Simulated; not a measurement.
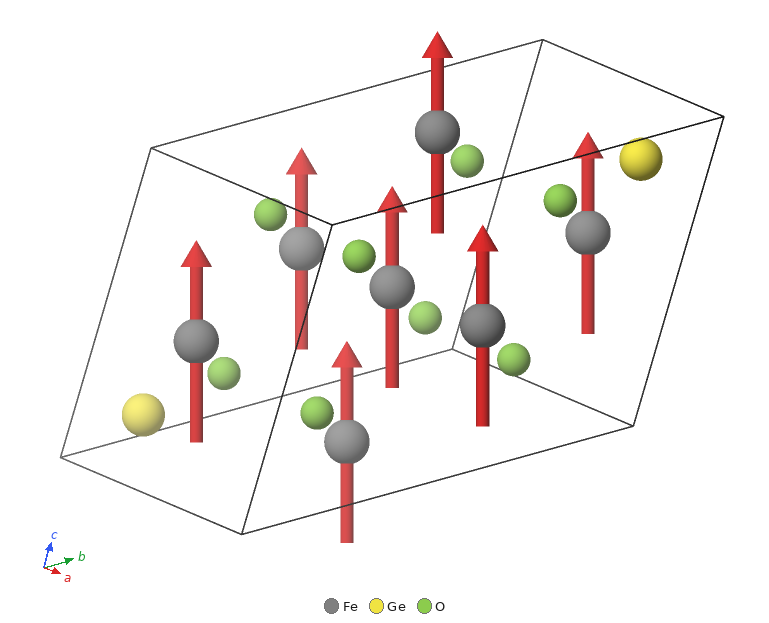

The image is a spheres-only drawing of a crystal, viewed slightly off an axis. Atoms at the boundary of the simulation cell (the box) are drawn once for each face, edge or corner they touch. Arrows are the site magnetic moments above 0.25 μB (those induced on non-metal atoms are left out); longer means larger, and red and blue are up and down (without spin-orbit coupling the axis itself is arbitrary).

This is one of several states within 2 meV/atom of each other for Fe2GeO4. Results below were computed with DFT, PAW plane waves, PBE+U; the settings were plane waves up to 420 eV, a 4×4×4 grid in reciprocal space, Fermi-Dirac smearing of 0.049 eV, U_eff = 1.84 eV on Fe d, U_eff = 5.80 eV on O p, collinear spins.

**Which kind of magnetic order is this?**

Ferromagnetic (within this cell). Site moments: 4 Fe +3.5 μB. The net spin moment of the whole cell is 16.0 μB, including what lies between the atoms and on sites without an arrow.

Provenance: a structure as deposited in the Crystallography Open Database, scaled to 99.8 % of the listed volume; not relaxed. An electronic-structure calculation with the program was run on it.

At this level of theory the cell isn't at rest (compressed, at 4 GPa), so its distances can differ from those at equilibrium, the more so the softer the solid, and its magnetic state may change on relaxation.

Timing: the run behind this (14 atoms in its input) took 2 min of wall time on 2 threads (processor not recorded). The program was a development build.
